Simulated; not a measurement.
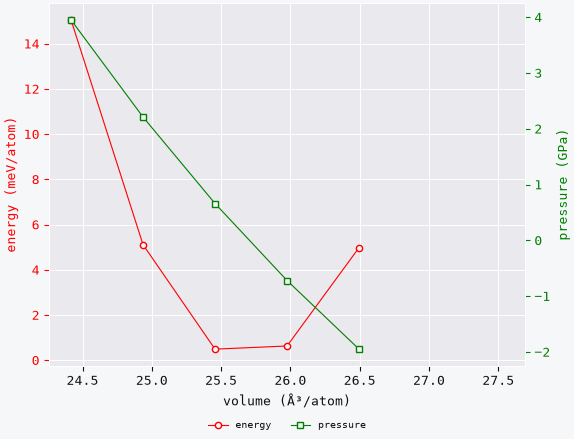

The figure shows the energy and pressure against volume for SnSeS, space group P3m1 (No. 156).

The given structure:
```yaml
crystal:
  lattice:
    - [3.76020, 0.00000, 0.00000]
    - [-1.88010, 3.25643, 0.00000]
    - [0.00000, 0.00000, 6.36403]
  atoms:
    - { symbol: Sn, position: [0.33333, 0.66667, 0.00765] }
    - { symbol: Se, position: [0.00000, 0.00000, 0.75771] }
    - { symbol: S, position: [0.66667, 0.33333, 0.23464] }
```

How it was computed, with an electronic-structure code: plane-wave DFT, no spin polarisation; energies at scaled volumes of the given cell, shape and fractions fixed, counted from the fit's minimum, third-order Birch-Murnaghan fit. Level: PBEsol.

k mesh 8×8×4; occupations Fermi–Dirac; smearing width 0.05 eV; potentials built-in PAW; wave cutoff 420 eV; density cutoff 1680 eV.

The points at volume 27.01 Å³/atom and 27.53 Å³/atom are left out of the plot. What values does the calculation give there?

| volume (Å³/atom) | energy (meV/atom) | pressure (GPa) |
| --- | --- | --- |
| 27.01 | 13.10 | −3.04 |
| 27.53 | 24.56 | −4.01 |

Limits of the calculation: the atomic fractions, and in a volume scan the shape, are frozen while scaling, which makes layered, chain and framework solids too stiff.

Timing: a run of the PBEsol equation of state behind this (3 atoms in its input) needed 31 s of wall time on one thread of Intel Xeon at 2.3 GHz. The host was shared, and the program was a development build.
